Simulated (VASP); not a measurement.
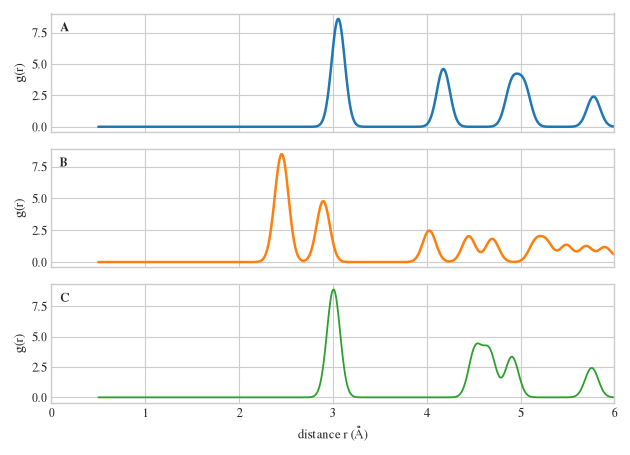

Element-resolved g(r), computed from the atomic positions of GeRh, each distance broadened by a Gaussian of σ = 0.07 Å. It is based on a cell listed in the Materials Project, as set up for an electronic-structure calculation.

```xyz
8
Lattice="4.9084 0.0000 0.0000 0.0000 4.9084 0.0000 0.0000 0.0000 4.9084" Properties=species:S:1:pos:R:3 pbc="T T T"
Rh    0.5782    0.5782    0.5782
Rh    1.8760    4.3302    3.0324
Rh    3.0324    1.8760    4.3302
Rh    4.3302    3.0324    1.8760
Ge    4.0922    4.0922    4.0922
Ge    3.2704    0.8162    1.6380
Ge    1.6380    3.2704    0.8162
Ge    0.8162    1.6380    3.2704
```

> Assign each lettered curve to its atom pair.

panel A is Ge–Ge (first distance 3.06 Å); panel B is Rh–Ge (first distance 2.42 Å); panel C is Rh–Rh (first distance 3.01 Å).

> Tabulate the first and second shells, merging distances less than 0.12 Å apart and averaging over sites.

```csv
pair,first shell (Å),neighbours in it,second shell (Å),neighbours in the second
Ge–Ge,3.06,6 Ge per Ge,4.18,6
Rh–Ge,2.42–2.47,4 Ge per Rh,2.90,3
Rh–Rh,3.01,6 Rh per Rh,4.52,6
```

The PBE single point behind this (8 atoms in its input) took 2.4 min on one MPI rank of Intel Xeon Platinum 8488C (Sapphire Rapids). The command was `mpirun -np 1 vasp_std > vasp.out`. The host was shared, so the time is rough.
